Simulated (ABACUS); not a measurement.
## Single-point calculation at one volume of an equation of state, with input and output: TlCl (part 1 of 2)

The run: single-point calculation at one volume of an equation of state of TlCl (Pm-3m, 2 atoms in the cell). Method and program: Kohn-Sham DFT of a periodic cell, PBEsol, PseudoDojo NC SR 0.4.1 PBEsol standard, no spin polarisation (ABACUS 3.10.1).

The structure derives from an entry of the Crystallography Open Database. It belongs to a series of runs on one base structure; here: volume scaled by 1.02.

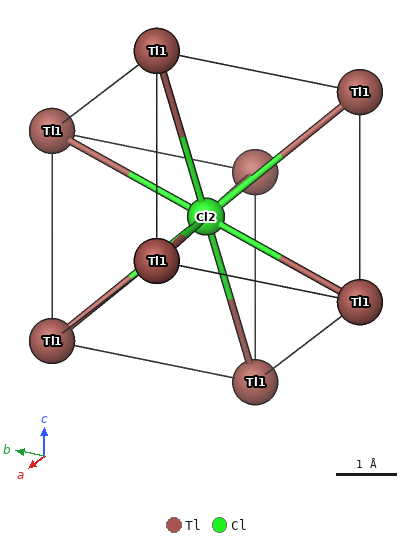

**Figure 1.** The input geometry (ball-and-stick view of the cell of the calculation, seen at an oblique angle; atoms are numbered from 1 in the order of the input). An atom can appear more than once, as a periodic image. Near neighbours in the periodic cell (some may lie outside the picture): Tl has 8 Cl at 3.34 Å; Cl has 8 Tl at 3.34 Å.

The input
```
INPUT_PARAMETERS
suffix              TlCl
calculation         scf
basis_type          pw
pseudo_dir          ./
symmetry            1
dft_functional      pbesol
ecutwfc             61
pseudo_rcut         7
nspin               1
nbands              14
ks_solver           dav
smearing_method     fd
smearing_sigma      0.00367493
scf_thr             1e-08
scf_nmax            100
mixing_type         broyden
mixing_beta         0.7
cal_force           1
cal_stress          1
kpar                4
```

File STRU
```
ATOMIC_SPECIES
Tl 204.3800 Tl.upf
Cl 35.4500 Cl.upf

LATTICE_CONSTANT
1.8897261246

LATTICE_VECTORS
3.8593914685 0.0000000000 0.0000000000
0.0000000000 3.8593914685 0.0000000000
0.0000000000 0.0000000000 3.8593914685

ATOMIC_POSITIONS
Direct

Tl
0.0
1
0.0000000000 0.0000000000 0.0000000000 1 1 1

Cl
0.0
1
0.5000000000 0.5000000000 0.5000000000 1 1 1
```

File KPT
```
K_POINTS
0
Gamma
7 7 7 0 0 0
```

Launched with:
```bash
OMP_NUM_THREADS=1 mpirun -np 4 abacus > log
```

Output
```
ABACUS v3.10.1

               Atomic-orbital Based Ab-initio Computation at UStc

 ------------------------------------------------------------------------------------

 READING GENERAL INFORMATION
                           global_out_dir = OUT.TlCl/
                           global_in_card = INPUT
                               pseudo_dir = ./
                              orbital_dir =
                                    DSIZE = 4
                                    GSIZE = 1

 READING UNITCELL INFORMATION
                                    ntype = 2
                  lattice constant (Bohr) = 1.88973
              lattice constant (Angstrom) = 1

 READING ATOM TYPE 1
                               atom label = Tl
                      L=0, number of zeta = 1
                      L=1, number of zeta = 1
                      L=2, number of zeta = 1
             number of atom for this type = 1

 READING ATOM TYPE 2
                               atom label = Cl
                      L=0, number of zeta = 1
                      L=1, number of zeta = 1
                      L=2, number of zeta = 1
             number of atom for this type = 1

                        TOTAL ATOM NUMBER = 2
DIRECT COORDINATES
    atom                   x                   y                   z     mag                  vx                  vy                  vz
taud_Tl1            0.0000000000        0.0000000000        0.0000000000  0.0000        0.0000000000        0.0000000000        0.0000000000
taud_Cl1            0.5000000000        0.5000000000        0.5000000000  0.0000        0.0000000000        0.0000000000        0.0000000000

                          Volume (Bohr^3) = 387.93
                             Volume (A^3) = 57.4852

 Lattice vectors: (Cartesian coordinate: in unit of a_0)
             +3.85939                  +0                  +0
                   +0            +3.85939                  +0
                   +0                  +0            +3.85939
 Reciprocal vectors: (Cartesian coordinate: in unit of 2 pi/a_0)
            +0.259108                  -0                  +0
                   -0           +0.259108                  -0
                   +0                  -0           +0.259108
 The esolver type has been set to : ksdft_pw

                PAO radial cut off (Bohr) = 7

 Read in pseudopotential file is Tl.upf
                     pseudopotential type = NC
          exchange-correlation functional = PBESOL
                 nonlocal core correction = 1
                        valence electrons = 13
                                     lmax = 2
                           number of zeta = 3
                     number of projectors = 6
                           L of projector = 0
                           L of projector = 0
                           L of projector = 1
                           L of projector = 1
                           L of projector = 2
                           L of projector = 2
                PAO radial cut off (Bohr) = 7

 Read in pseudopotential file is Cl.upf
                     pseudopotential type = NC
          exchange-correlation functional = PBESOL
                 nonlocal core correction = 1
                        valence electrons = 7
                                     lmax = 2
                           number of zeta = 2
                     number of projectors = 6
                           L of projector = 0
                           L of projector = 0
                           L of projector = 1
                           L of projector = 1
                           L of projector = 2
                           L of projector = 2
     initial pseudo atomic orbital number = 13

 SETUP THE ELECTRONS NUMBER
            electron number of element Tl = 13
      total electron number of element Tl = 13
            electron number of element Cl = 7
      total electron number of element Cl = 7
            AUTOSET number of electrons:  = 20
                           occupied bands = 10
                                   NBANDS = 14
                                   NLOCAL = 18

%%%%%%%%%%%%%%%%%%%%%%%%%%%%%%%%%%%%%%%%%%%%%%%%%%%%%%%%%%%%%%%%%%%%%%%%%%%%%%%%%%%%%%%%%%%%%%%%%%%%%%%%%%
 Warning: the number of valence electrons in pseudopotential > 3 for Tl: [Xe] 4f14 5d10 6s2 6p1
 Pseudopotentials with additional electrons can yield (more) accurate outcomes, but may be less efficient.
 If you're confident that your chosen pseudopotential is appropriate, you can safely ignore this warning.
%%%%%%%%%%%%%%%%%%%%%%%%%%%%%%%%%%%%%%%%%%%%%%%%%%%%%%%%%%%%%%%%%%%%%%%%%%%%%%%%%%%%%%%%%%%%%%%%%%%%%%%%%%

 SETUP THE PLANE WAVE BASIS
 energy cutoff for charge/potential (unit:Ry) = 244
            fft grid for charge/potential = [ 40, 40, 40 ]
                        fft grid division = [ 1, 1, 1 ]
        big fft grid for charge/potential = [ 40, 40, 40 ]
                                     nbxx = 64000
                                     nrxx = 64000

 SETUP PLANE WAVES FOR CHARGE/POTENTIAL
                    number of plane waves = 24885
                         number of sticks = 1041

 PARALLEL PW FOR CHARGE/POTENTIAL
     PROC   COLUMNS(POT)             PW
        1           1041          24885
 --------------- sum -------------------
        1           1041          24885
                            number of |g| = 276
                                  max |g| = 22.021
                                  min |g| = 0

----------- Double Check Mixing Parameters Begin ------------
mixing_type: broyden
mixing_beta: 0.7
mixing_gg0: 1
mixing_gg0_min: 0.1
mixing_ndim: 8
----------- Double Check Mixing Parameters End ------------

 LATTICE VECTORS: (CARTESIAN COORDINATE: IN UNIT OF A0)
             +3.85939                  +0                  +0
                   +0            +3.85939                  +0
                   +0                  +0            +3.85939
                       right hand lattice = 1
                                   NORM_A = 3.85939
                                   NORM_B = 3.85939
                                   NORM_C = 3.85939
                           ALPHA (DEGREE) = 90
                           BETA  (DEGREE) = 90
                           GAMMA (DEGREE) = 90

 The lattice vectors have been changed (STRU_SIMPLE.cif)

(for optimal symmetric configuration:)
                             BRAVAIS TYPE = 1
                     BRAVAIS LATTICE NAME = 01. Cubic P (simple)
                                    ibrav = 1
                                    IBRAV = 1
                                  BRAVAIS = SIMPLE CUBIC
                       LATTICE CONSTANT A = 3.85939
Original cell was already a primitive cell.
                        ROTATION MATRICES = 48
              PURE POINT GROUP OPERATIONS = 48
                   SPACE GROUP OPERATIONS = 48
                              POINT GROUP = O_h
               POINT GROUP IN SPACE GROUP = O_h

 SETUP K-POINTS
                                    nspin = 1
                   Input type of k points = Monkhorst-Pack(Gamma)
                                   nkstot = 343
                       right hand lattice = 1
(for reciprocal lattice: )
                             BRAVAIS TYPE = 1
                     BRAVAIS LATTICE NAME = 01. Cubic P (simple)
                                    ibrav = 1
                       right hand lattice = 1
(for k-lattice: )
                             BRAVAIS TYPE = 1
                     BRAVAIS LATTICE NAME = 01. Cubic P (simple)
                                    ibrav = 1
                       right hand lattice = 1
                        ROTATION MATRICES = 48
                               nkstot_ibz = 20
K-POINTS REDUCTION ACCORDING TO SYMMETRY
     IBZ    DIRECT_X    DIRECT_Y    DIRECT_Z  WEIGHT  ibz2bz
       1  0.00000000  0.00000000  0.00000000  0.0029       0
       2  0.14285714  0.00000000  0.00000000  0.0175       1
       3  0.28571429  0.00000000  0.00000000  0.0175       2
       4  0.42857143  0.00000000  0.00000000  0.0175       3
       5  0.14285714  0.14285714  0.00000000  0.0350       8
       6  0.28571429  0.14285714  0.00000000  0.0700       9
       7  0.42857143  0.14285714  0.00000000  0.0700      10
       8  0.28571429  0.28571429  0.00000000  0.0350      16
       9  0.42857143  0.28571429  0.00000000  0.0700      17
      10  0.42857143  0.42857143  0.00000000  0.0350      24
      11  0.14285714  0.14285714  0.14285714  0.0233      57
      12  0.28571429  0.14285714  0.14285714  0.0700      58
      13  0.14285714  0.14285714  0.42857143  0.0700      59
      14  0.28571429  0.14285714  0.28571429  0.0700      65
      15  0.42857143  0.28571429  0.14285714  0.1399      66
      16  0.42857143  0.42857143  0.14285714  0.0700      73
      17  0.28571429  0.28571429  0.28571429  0.0233     114
      18  0.42857143  0.28571429  0.28571429  0.0700     115
      19  0.42857143  0.28571429  0.42857143  0.0700     122
      20  0.42857143  0.42857143  0.42857143  0.0233     171

                               nkstot now = 20
[... K-POINTS DIRECT COORDINATES: 20 rows ...]

           k-point number in this process = 5
       minimum distributed K point number = 5
[... stars of the k points ...]

[... K-POINTS CARTESIAN COORDINATES: 5 rows ...]

[... K-POINTS DIRECT COORDINATES: 5 rows ...]

 SETUP PLANE WAVES FOR WAVE FUNCTIONS
     energy cutoff for wavefunc (unit:Ry) = 61
              fft grid for wave functions = [ 40, 40, 40 ]
                    number of plane waves = 3695
                         number of sticks = 293

 PARALLEL PW FOR WAVE FUNCTIONS
     PROC   COLUMNS(POT)             PW
        1            293           3695
 --------------- sum -------------------
        1            293           3695

 SETUP NONLOCAL PSEUDOPOTENTIALS IN PLANE WAVE BASIS
 Tl non-local projectors:
 projector 1 L=0
 projector 2 L=0
 projector 3 L=1
 projector 4 L=1
 projector 5 L=2
 projector 6 L=2
 Cl non-local projectors:
 projector 1 L=0
 projector 2 L=0
 projector 3 L=1
 projector 4 L=1
 projector 5 L=2
 projector 6 L=2
      TOTAL NUMBER OF NONLOCAL PROJECTORS = 36

 Init Non-Local PseudoPotential table :
 Init Non-Local-Pseudopotential done.

                                     npwx = 3122

 Make real space PAO into reciprocal space.
       max mesh points in Pseudopotential = 701
     dq(describe PAO in reciprocal space) = 0.01
                                    max q = 942

 number of pseudo atomic orbitals for Tl is 3
WARNING: norm of atomic wavefunction # 1 of atomic type Tl is 0.999999, renormalized
WARNING: norm of atomic wavefunction # 2 of atomic type Tl is 0.999674, renormalized
WARNING: norm of atomic wavefunction # 3 of atomic type Tl is 0.976358, renormalized

 number of pseudo atomic orbitals for Cl is 2
WARNING: norm of atomic wavefunction # 2 of atomic type Cl is 0.999908, renormalized

 -------------------------------------------
 SELF-CONSISTENT
 -------------------------------------------
                                 init_chg = atomic

 PW ALGORITHM --------------- ION=   1  ELEC=   1--------------------------------
 Notice: Threshold on eigenvalues was too large.
 hsover_error=0.2 > DRHO=0.0953359
 Origin diag ethr = 0.01
 New diag ethr = 0.00047668

 Density error is 0.0938417054165
                          Error Threshold = 0.000476679608169
----------------------------------------------------------
     Energy           Rydberg                 eV
```
